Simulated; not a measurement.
**WSi₂: 5 runs along one coordinate**

System: WSi₂ (3 atoms in the cell).
Method: Kohn-Sham DFT of a periodic cell, LDA, JTH PAW LDA, no spin polarisation (unnamed code).

The 5 runs differ only in the geometry, by an even scaling of the cell at fixed fractional positions. The structure derives from an entry of the Crystallography Open Database.

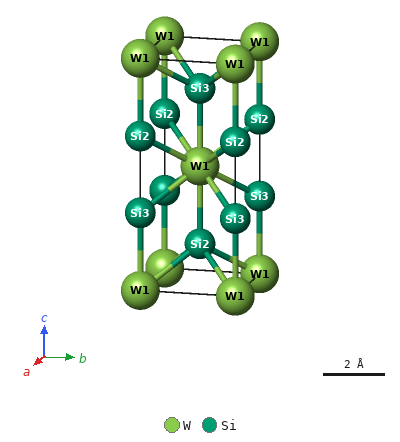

Figure 1. The structure of run 3 (ball-and-stick view of the cell 2 times as large as that of the calculation, set on its symmetry axes, seen slightly off an axis; atoms are numbered from 1 in the order of the input).

## Input of run 3
```yaml
crystal:
  lattice:
    - [-1.617542032, 1.617542032, 3.9408775768]
    - [1.617542032, -1.617542032, 3.9408775768]
    - [1.617542032, 1.617542032, -3.9408775768]
  atoms:
    - { symbol: W, position: [0.0, 0.0, 0.0] }
    - { symbol: Si, position: [0.6653, 0.6653, 0.0] }
    - { symbol: Si, position: [0.3347, 0.3347, 0.0] }
hamiltonian:
  xc: lda
  pseudopotentials: { kind: paw, xc_functional: lda, accuracy: standard }
kpoints:
  mp_grid: { grid: [12, 12, 12] }
scf:
  occupations: { method: fermi_dirac, width: 0.05 }
output:
  forces: true
  stress: true
  eigenvalues: true
```

Command:
```bash
dft run input.yaml --threads 2 --pin off --max-ram 5120MiB --backend cpu --events-out ev --progress --plain --runs-dir out
```

Lattice vectors (Å) and fractional positions of run 3:
```
  -1.617542    1.617542    3.940878
   1.617542   -1.617542    3.940878
   1.617542    1.617542   -3.940878
W   0.000000  0.000000  0.000000
Si  0.665300  0.665300  0.000000
Si  0.334700  0.334700  0.000000
```

Run 2 differs from it as follows:
```diff
-    - [-1.617542032, 1.617542032, 3.9408775768]
-    - [1.617542032, -1.617542032, 3.9408775768]
-    - [1.617542032, 1.617542032, -3.9408775768]
+    - [-1.6069, 1.6069, 3.91495]
+    - [1.6069, -1.6069, 3.91495]
+    - [1.6069, 1.6069, -3.91495]
```

## Results, with one run withheld

```csv
run,volume per atom (Å³),"free energy per atom, from the lowest run given (meV)",pressure (GPa)
1,12.670,0.00,9.76
2,13.479,?,?
3,13.748,4.86,−9.77
4,14.018,24.43,−13.44
5,14.287,49.85,−16.72
```

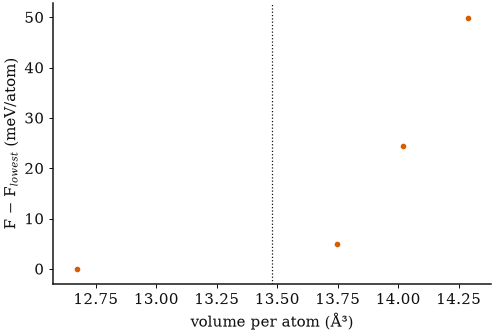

Figure 2. Free energy per atom of the runs given; the dotted line marks run 2.

Estimate the energy of run 2 from the others.

A quadratic polynomial in V^(−2/3) (the Birch–Murnaghan form), fitted to the 4 runs given, misses them by under 0.01 meV per atom. With x = V^(−2/3) − 0.17502 Å⁻², it reads F = −0.25728 − 6123.6 x + 6.8517e+05 x² (meV per atom). At run 2 it gives −8.07 meV per atom, and the run itself gives −8.19. The slope of the fit gives a pressure −dF/dV of −5.61 GPa there, and the run prints −5.66 GPa. The two needn't agree exactly: the fit is approximate, and the printed stress carries an error of its own. The fit has its minimum at 13.151 Å³ per atom, where V d²F/dV² gives 239 GPa. Cell shape and fractional positions are held, so this is the stiffness under even scaling; the relaxed bulk modulus wasn't computed.

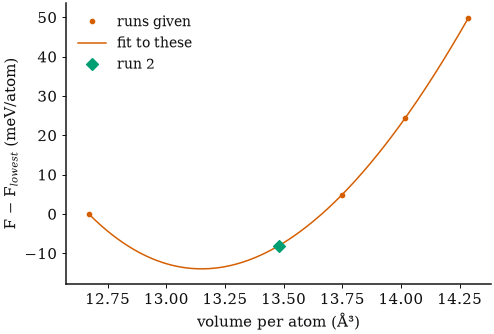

Figure 3. The fit and the withheld run.

## Output, shortened to warnings, some set-up lines, iterations and results (run 2)
```
Warning: [file] the checks of this W dataset prove no rule for summing its radial tables, as where they were carried onto another mesh than they were made on, and Gregory's rule is taken, under which a leading mesh point left out moves its sums only by what lay on the interval it spanned. That does not make them correct, and they differ from Quantum ESPRESSO's on this file; a re-export a fraction …
Warning: [file] the checks of this Si dataset prove no rule for summing its radial tables, as where they were carried onto another mesh than they were made on, and Gregory's rule is taken, under which a leading mesh point left out moves its sums only by what lay on the interval it spanned. That does not make them correct, and they differ from Quantum ESPRESSO's on this file; a re-export a …
Basis set: ecut = 1290 eV, 4231 PW (Γ)
Symmetry: 16 space group operations
k-points: 163 of 1728
Initial density: superposition of atomic densities (chi_scale 0.1, normalization cell, long waves kept (reshape's long-wave potential 0.00 eV rms))
[...]
SCF iter   1: F=—  HF=-11305.166607 eV  |F-HF|=—  |Δ(HF+E_count)|=         —  Δρ=4.82e-2  dr2=9.09e-1  ethr=3.10e-3  ⟨swp⟩=8.0  Hψ=19183  notcnv=0
SCF iter   2: F=—  HF=-11304.935370 eV  |F-HF|=—  |Δ(HF+E_count)|=   2.31e-1  Δρ=2.57e-2  dr2=2.00e-1  ethr=3.10e-3  ⟨swp⟩=2.1  Hψ=4493  notcnv=0
SCF iter   3: F=—  HF=-11304.860895 eV  |F-HF|=—  |Δ(HF+E_count)|=   7.45e-2  Δρ=6.76e-3  dr2=1.66e-2  ethr=9.10e-4  ⟨swp⟩=2.2  Hψ=3721  notcnv=0
SCF iter   4: F=—  HF=-11304.854556 eV  |F-HF|=—  |Δ(HF+E_count)|=   6.34e-3  Δρ=7.47e-4  dr2=1.31e-4  ethr=7.55e-5  ⟨swp⟩=2.4  Hψ=4009  notcnv=0
SCF iter   5: F=—  HF=-11304.854555 eV  |F-HF|=—  |Δ(HF+E_count)|=   1.13e-6  Δρ=1.89e-4  dr2=1.47e-5  ethr=5.95e-7  ⟨swp⟩=3.8  Hψ=4184  notcnv=0
SCF iter   6: F=—  HF=-11304.854563 eV  |F-HF|=—  |Δ(HF+E_count)|=   7.97e-6  Δρ=2.84e-5  dr2=4.74e-7  ethr=6.67e-8  ⟨swp⟩=2.3  Hψ=4325  notcnv=0
SCF iter   7: F=-11304.854563 eV  HF=-11304.854563 eV  |F-HF|=7.21e-9  |Δ(HF+E_count)|=   2.70e-7  Δρ=4.00e-6  dr2=1.03e-8  ethr=4.55e-10  ⟨swp⟩=8.8  Hψ=16240  notcnv=0
SCF 1 converged in 7 iterations: F = -11304.854563 eV  dr2 = 1.03e-8
SCF converged after 7 iterations
Free energy (F): -11304.854563 eV
Harris-Foulkes:  -11304.854563 eV  (|F-HF|=7.21e-9)
Internal energy: -11304.852602 eV  (E = F + TS)
E sigma→0 (E₀):  -11304.853583 eV
Entropy (-TS):   -0.001961 eV (-0.654 meV/atom)
Fermi energy:    16.158084 eV
--- Per-component energies (eV) ---
  E_band       = -93.175609
  E_kinetic    = 280.045078
  E_local      = -917.007158  (includes V_loc(G=0)·N_el)
  E_nonlocal   = 286.685284
  E_hartree    = 435.610511
  E_xc         = -513.198628
  E_vxc        = -414.031154  (∫ρ·V_xc dr)
  E_paw        = -9172.505065  (= ΣΔE_a)
  E_vpaw       = -200.086640  (= ΣTr[D̂ρ^β])
  E_aug_tail   = 0.000001  (compensation charges beyond the density's cutoff)
  E_ewald      = -1704.482625
  E_smearing   = -0.001961  (= −TS)
  E_closure    = -0.000000  (closes the sum)
  Σ components = -11304.854563   (vs F -11304.854563, Δ=0.00e0)
--- Forces (eV/Å), atoms counted from 1 ---
  atom   1  W      0.00000000     0.00000000     0.00000000
  atom   2  Si     0.00000000     0.00000000    -0.05033128
  atom   3  Si    -0.00000000     0.00000000     0.05033128
  max |Σ_I F_I| component: 1.80e-16 eV/Å
--- Stress (GPa, compression-positive) ---
       -5.650641      -0.000000       0.000000
       -0.000000      -5.650641       0.000000
        0.000000       0.000000      -5.690337
  P = ⅓ Tr σ = -5.6639 GPa (-56.639 kbar)
```

Notes: Spin–orbit coupling is left out, which matters for W.

Time and hardware: 5 timed runs behind this (LDA single point; inputs of 3 atoms) needed 10 to 11 s of wall time each (median 11 s), on 2 threads of Arm Neoverse V2. The hosts were shared with other jobs. The unnamed code was a development build.
